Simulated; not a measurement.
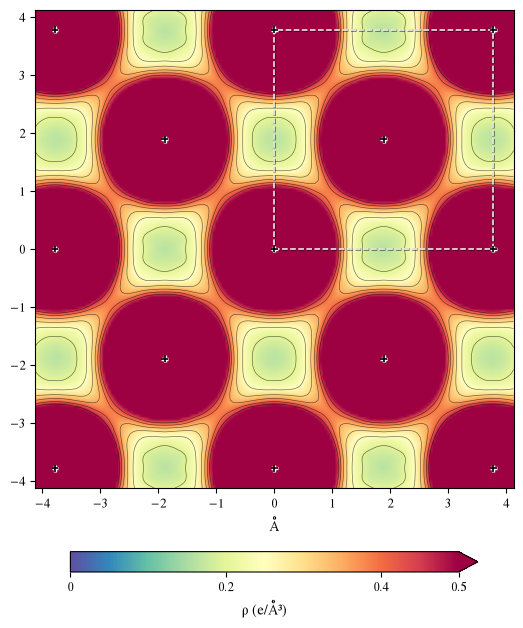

The valence electron density on a plane through atoms (crosses mark nuclei in the plane).

Computed with an electronic-structure code, DFT PBEsol, scalar-relativistic, plane waves, PAW.

Candidates:
A. SnSe, a = 5.95 Å, b = 5.95 Å, c = 5.95 Å, α = 90.00°, β = 90.00°, γ = 90.00°. Space group Fm-3m.
B. AlP, a = 5.47 Å, b = 5.47 Å, c = 5.47 Å, α = 90.00°, β = 90.00°, γ = 90.00°. Space group F-43m.
C. Rh, a = 3.78 Å, b = 3.78 Å, c = 3.78 Å, α = 90.00°, β = 90.00°, γ = 90.00°. Space group Fm-3m; a cell that goes back to a database of computed crystals (as listed there, or changed since), not necessarily the ambient phase; computed without spin polarisation.

Which system is this?

Answer. Candidate C: Rh on the (010) plane of the conventional cell, which holds Rh. Rh–Rh (2.67 Å): ρ is about 0.38 e/Å³ halfway.

Run times: 3 timed runs behind this (inputs of 2 atoms) needed 6.1 to 14 s of wall time each, on one thread of various AMD EPYC, Arm Neoverse and Intel Xeon processors. The hosts were shared with other jobs. The program was a development build.
